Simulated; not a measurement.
# Two runs on Ni$_{3}$Ge

System: Ni$_{3}$Ge (4 atoms in the cell).
Method of run 1: DFT PBEsol, scalar-relativistic, plane waves, PAW, no spin polarisation.

The structure derives from a Materials Project entry. Text and figures count atoms from 1; the logs count them from 0 in places.

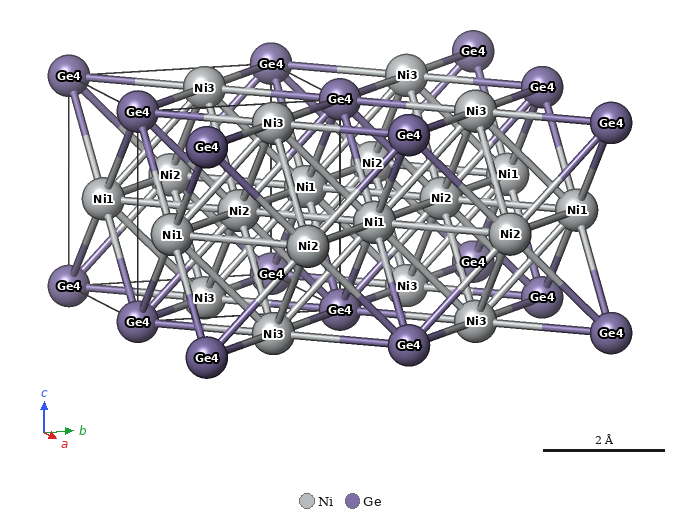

**Figure 1.** The input geometry (ball-and-stick view of the cell of the calculation, repeated 2 × 2 × 1, seen slightly off an axis; atoms are numbered from 1 in the order of the input).

### The input, run 1
```yaml
crystal:
  lattice:
    - [3.5303341067, 0.0, 0.0]
    - [0.0, 3.5303341067, 0.0]
    - [0.0, 0.0, 3.5303341067]
  atoms:
    - { symbol: Ni, position: [0.5, 0.0, 0.5] }
    - { symbol: Ni, position: [0.0, 0.5, 0.5] }
    - { symbol: Ni, position: [0.5, 0.5, 0.0] }
    - { symbol: Ge, position: [0.0, 0.0, 0.0] }
basis:
  ecutwfc: 420
kpoints:
  mp_grid: { grid: [1, 1, 1] }
hamiltonian:
  xc: pbesol
scf:
  occupations: { method: gaussian, width: 0.1 }
output:
  forces: true
  stress: true
  eigenvalues: true
```

Launched with:
```bash
dft run input.yaml --threads 1 --pin off --max-ram 2560MiB --backend cpu --events-out ev --progress --plain --runs-dir out
```

Hardware: 1 thread of Intel Xeon @ 2.50GHz (Skylake/Cascade Lake), 192 GiB of memory available, shared host.

### Output, shortened to warnings, some set-up lines, iterations and results (run 1)
```
Basis set: ecut = 420 eV, 847 PW (Γ), exchange–correlation on 48×48×48 points (8 copies of the dense FFT grid, shifted against one another)
Symmetry: 48 space group operations
k-points: 1
Initial density: superposition of atomic densities (neutral atoms: chi_scale 0, normalization atom), corrected by the library's trained network
[...]
SCF iter   1: F=—  HF=-21661.279211 eV  |F-HF|=—  |Δ(HF+E_count)|=         —  Δρ=1.74e-1  dr2=1.05e1  ethr=1.77e-3  ⟨swp⟩=5.0  Hψ=168  notcnv=0
SCF iter   2: F=—  HF=-21661.381634 eV  |F-HF|=—  |Δ(HF+E_count)|=   1.02e-1  Δρ=3.50e-1  dr2=3.57e1  ethr=1.77e-3  ⟨swp⟩=3.0  Hψ=89  notcnv=0  defer=1  recentre
SCF iter   3: F=—  HF=-21660.450218 eV  |F-HF|=—  |Δ(HF+E_count)|=   9.31e-1  Δρ=1.42e-1  dr2=7.49e0  ethr=1.77e-3  ⟨swp⟩=3.0  Hψ=82  notcnv=0  defer=1
SCF iter   4: F=—  HF=-21659.836389 eV  |F-HF|=—  |Δ(HF+E_count)|=   6.14e-1  Δρ=1.06e-1  dr2=4.72e0  ethr=1.77e-3  ⟨swp⟩=2.0  Hψ=44  notcnv=0  defer=1
SCF iter   5: F=—  HF=-21659.906281 eV  |F-HF|=—  |Δ(HF+E_count)|=   6.99e-2  Δρ=1.58e-1  dr2=4.59e0  ethr=1.77e-3  ⟨swp⟩=2.0  Hψ=52  notcnv=0  defer=1
[... 7 lines ...]
SCF iter  13: F=—  HF=-21659.496664 eV  |F-HF|=—  |Δ(HF+E_count)|=   2.57e-6  Δρ=1.44e-3  dr2=7.02e-4  ethr=1.57e-6  ⟨swp⟩=1.0  Hψ=40  notcnv=0  defer=1
SCF iter  14: F=—  HF=-21659.496674 eV  |F-HF|=—  |Δ(HF+E_count)|=   1.04e-5  Δρ=5.09e-4  dr2=7.66e-5  ethr=1.03e-6  ⟨swp⟩=1.0  Hψ=40  notcnv=0  defer=1
SCF iter  15: F=—  HF=-21659.496612 eV  |F-HF|=—  |Δ(HF+E_count)|=   6.15e-5  Δρ=9.60e-5  dr2=1.38e-6  ethr=1.13e-7  ⟨swp⟩=1.0  Hψ=40  notcnv=0  defer=1
SCF iter  16: F=-21659.496612 eV  HF=-21659.496612 eV  |F-HF|=6.82e-9  |Δ(HF+E_count)|=   8.49e-8  Δρ=4.87e-6  dr2=7.41e-9  ethr=1.47e-10  ⟨swp⟩=8.0  Hψ=178  notcnv=0
SCF 1 converged in 16 iterations: F = -21659.496612 eV  dr2 = 7.41e-9
SCF converged after 16 iterations
Free energy (F): -21659.496612 eV
Harris-Foulkes:  -21659.496612 eV  (|F-HF|=6.82e-9)
Internal energy: -21659.178461 eV  (E = F + TS)
E sigma→0 (E₀):  -21659.337537 eV
Entropy (-TS):   -0.318151 eV (-79.538 meV/atom)
Fermi energy:    17.903396 eV
--- Per-component energies (eV) ---
  E_band       = -842.468192
  E_kinetic    = 970.093536
  E_local      = -12150.182840  (includes V_loc(G=0)·N_el)
  E_nonlocal   = 2341.483956
  E_hartree    = 5144.303012
  E_xc         = -329.876824
  E_vxc        = -395.090550  (∫ρ·V_xc dr)
  E_paw        = -6772.215289  (= ΣΔE_a)
  E_vpaw       = -1897.387214  (= ΣTr[D̂ρ^β])
  E_aug_tail   = 0.001518  (compensation charges beyond the density's cutoff)
  E_ewald      = -10864.295333
  E_core_change = 1.509803  (= ΣΔE_core)
  E_smearing   = -0.318151  (= −TS)
  E_closure    = 0.000000  (closes the sum)
  Σ components = -21659.496612   (vs F -21659.496612, Δ=0.00e0)
--- Forces (eV/Å), atoms counted from 1 ---
  atom   1  Ni     0.00000000     0.00000000     0.00000000
  atom   2  Ni     0.00000000     0.00000000     0.00000000
  atom   3  Ni     0.00000000     0.00000000    -0.00000000
  atom   4  Ge     0.00000000    -0.00000000    -0.00000000
  max |Σ_I F_I| component: 2.04e-24 eV/Å
--- Stress (GPa, compression-positive) ---
       23.714309       0.000000       0.000000
       -0.000000      23.714309      -0.000000
        0.000000      -0.000000      23.714309
  P = ⅓ Tr σ = 23.7143 GPa (237.143 kbar)
```

Run 2 used a changed input.

### The two runs side by side

```tsv
quantity	run 1	run 2
outcome	converged	converged
free energy per atom (eV)	−5414.8742	−5417.4480
energy per atom, smearing taken to zero (eV)	−5414.8344	−5417.4469
gap on the mesh (eV)	0.00	0.00
pressure (GPa)	23.71	−0.94
largest force (eV/Å)	0.000	0.000
SCF iterations	16	7
irreducible k-points	1	20
plane waves at Γ	847	847
wall time (shared host)	1.5 s	3.5 s
```

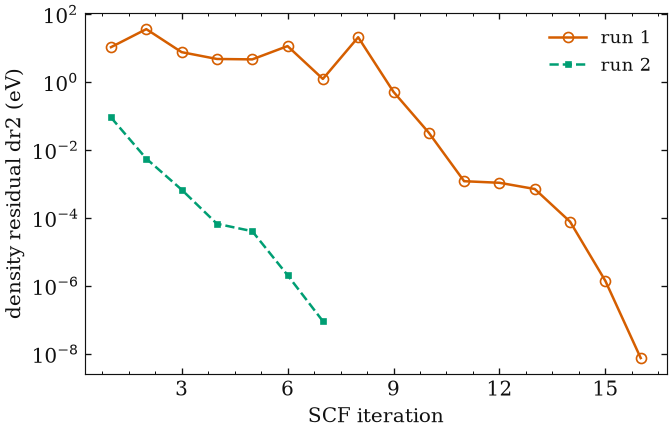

**Figure 2.** Convergence of the two runs: density residual dr2 against the SCF iteration. Run 1 takes 16 iterations in all, and run 2 takes 7.

What was changed in the input?

The change (lines with − go, lines with + come):
```diff
-  mp_grid: { grid: [1, 1, 1] }
+  mp_grid: { grid: [6, 6, 6] }
```

The free energy of run 2 is 2573.9 meV per atom lower, which measures how much it depends on this numerical setting. The pressure goes from 23.71 to −0.94 GPa. The SCF takes 7 iterations against 16. The irreducible k-points go from 1 to 20.

### Output, shortened to warnings, some set-up lines, iterations and results (run 2)
```
Basis set: ecut = 420 eV, 847 PW (Γ), exchange–correlation on 48×48×48 points (8 copies of the dense FFT grid, shifted against one another)
Symmetry: 48 space group operations
k-points: 20 of 216
Initial density: superposition of atomic densities (neutral atoms: chi_scale 0, normalization atom), corrected by the library's trained network
[...]
SCF iter   1: F=—  HF=-21669.810053 eV  |F-HF|=—  |Δ(HF+E_count)|=         —  Δρ=1.99e-2  dr2=8.96e-2  ethr=1.77e-3  ⟨swp⟩=5.5  Hψ=2651  notcnv=0  defer=9
SCF iter   2: F=—  HF=-21669.793435 eV  |F-HF|=—  |Δ(HF+E_count)|=   1.66e-2  Δρ=4.73e-3  dr2=5.50e-3  ethr=1.32e-4  ⟨swp⟩=2.3  Hψ=1537  notcnv=0  defer=36
SCF iter   3: F=—  HF=-21669.792321 eV  |F-HF|=—  |Δ(HF+E_count)|=   1.11e-3  Δρ=1.44e-3  dr2=6.71e-4  ethr=8.09e-6  ⟨swp⟩=1.5  Hψ=899  notcnv=0  defer=36
SCF iter   4: F=—  HF=-21669.792086 eV  |F-HF|=—  |Δ(HF+E_count)|=   2.35e-4  Δρ=3.41e-4  dr2=6.64e-5  ethr=9.86e-7  ⟨swp⟩=2.0  Hψ=1130  notcnv=0  defer=36
SCF iter   5: F=—  HF=-21669.792074 eV  |F-HF|=—  |Δ(HF+E_count)|=   1.18e-5  Δρ=2.59e-4  dr2=4.02e-5  ethr=9.77e-8  ⟨swp⟩=2.2  Hψ=1080  notcnv=0  defer=36
SCF iter   6: F=—  HF=-21669.792061 eV  |F-HF|=—  |Δ(HF+E_count)|=   1.26e-5  Δρ=5.62e-5  dr2=2.04e-6  ethr=5.91e-8  ⟨swp⟩=2.0  Hψ=1065  notcnv=0  defer=36
SCF iter   7: F=-21669.792061 eV  HF=-21669.792061 eV  |F-HF|=1.07e-7  |Δ(HF+E_count)|=   2.05e-7  Δρ=1.34e-5  dr2=9.03e-8  ethr=1.47e-10  ⟨swp⟩=7.8  Hψ=4052  notcnv=0
SCF 1 converged in 7 iterations: F = -21669.792061 eV  dr2 = 9.03e-8
SCF converged after 7 iterations
Free energy (F): -21669.792061 eV
Harris-Foulkes:  -21669.792061 eV  (|F-HF|=1.07e-7)
Internal energy: -21669.783309 eV  (E = F + TS)
E sigma→0 (E₀):  -21669.787685 eV
Entropy (-TS):   -0.008753 eV (-2.188 meV/atom)
Fermi energy:    18.570902 eV
--- Per-component energies (eV) ---
  E_band       = -838.788478
  E_kinetic    = 969.021162
  E_local      = -12169.598854  (includes V_loc(G=0)·N_el)
  E_nonlocal   = 2337.065460
  E_hartree    = 5159.374870
  E_xc         = -331.529873
  E_vxc        = -396.968993  (∫ρ·V_xc dr)
  E_paw        = -6771.332065  (= ΣΔE_a)
  E_vpaw       = -1897.054488  (= ΣTr[D̂ρ^β])
  E_aug_tail   = 0.001522  (compensation charges beyond the density's cutoff)
  E_ewald      = -10864.295333
  E_core_change = 1.509803  (= ΣΔE_core)
  E_smearing   = -0.008753  (= −TS)
  E_closure    = -0.000000  (closes the sum)
  Σ components = -21669.792061   (vs F -21669.792061, Δ=0.00e0)
--- Forces (eV/Å), atoms counted from 1 ---
  atom   1  Ni     0.00000000    -0.00000000     0.00000000
  atom   2  Ni     0.00000000     0.00000000     0.00000000
  atom   3  Ni     0.00000000     0.00000000    -0.00000000
  atom   4  Ge    -0.00000000     0.00000000     0.00000000
  max |Σ_I F_I| component: 1.06e-28 eV/Å
--- Stress (GPa, compression-positive) ---
       -0.940201       0.000000       0.000000
        0.000000      -0.940201      -0.000000
        0.000000      -0.000000      -0.940201
  P = ⅓ Tr σ = -0.9402 GPa (-9.402 kbar)
```

For both runs: The run has no spin polarisation, so a magnetic state may lie lower. For run 1: The k-point mesh is coarse for a cell of this size, so the results may not be converged.
